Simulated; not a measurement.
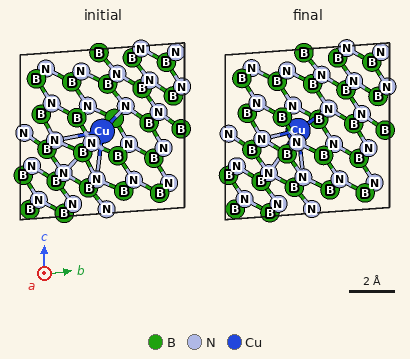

The structure of a defect cell of composition CuB$_{24}$N$_{24}$ (cell charge +1) before (left) and after (right) a relaxation, at one scale.

The picture is a ball-and-stick view of the cell of the calculation (origin shifted), seen along the a axis.

Case: Cu interstitial, charge +1, atoms relaxed at the host's cell.

These are results of an electronic-structure code, DFT PBE+D3(BJ), scalar-relativistic, plane waves, PAW, not measurements. Set-up: plane-wave cutoff 420 eV; k-point mesh 2 × 2 × 2; occupations gaussian; smearing width 0.01 eV; mesh shifted by (0.5, 0.5, 0.5); collinear spin; atoms relaxed in a fixed cell; force threshold 0.025 eV/Å; at most 45 steps.

### What changed between the two?

The atom that moves furthest is the Cu atom (0.49 Å roughly along −b). By element the largest moves are Cu 0.49 Å, N 0.17 Å, B 0.09 Å. The cell stays as it was. Near-neighbour distances that change, for instance: Cu–N 2.366 → 2.037 Å, Cu–N 2.753 → 2.445 Å, B–Cu 2.036 → 2.230 Å, Cu–N 2.036 → 1.943 Å. Bond angles that change, for instance: B–N–Cu 75.7° → 94.1°, B–N–Cu 58.6° → 77.0°, N–Cu–N 145.3° → 128.0°. After 18 accepted moves (20 points after the start) the energy has fallen by 0.703 eV per cell of the calculation. Largest force component: 2.8 eV/Å at the start, 0.012 eV/Å at the end. The line search rejected the trial step at point 6 of the run, counted from 0. 1 step only repeated the SCF at the same geometry. The forces were under the threshold at step 5 (counted from 0), but the run went on from there. The program noted that the starting moments weren't kept.

Limits of the set-up: the periodic images lie only 7.9 Å apart, so the values are limited by the cell's size; the cell is charged, on a uniform background, and energies carry no finite-size correction.

Run time: a run of the PBE+D3(BJ) relaxation behind this (49 atoms in its input) took 13 min (wall time) on 4 threads of Arm Neoverse V1, with a peak memory of 1.8 GiB. Command: `dft run input.yaml --threads 4 --pin off --max-ram 6144MiB --backend cpu --events-out ev --progress --plain --runs-dir out`. The machine was shared, and the program was a development build.
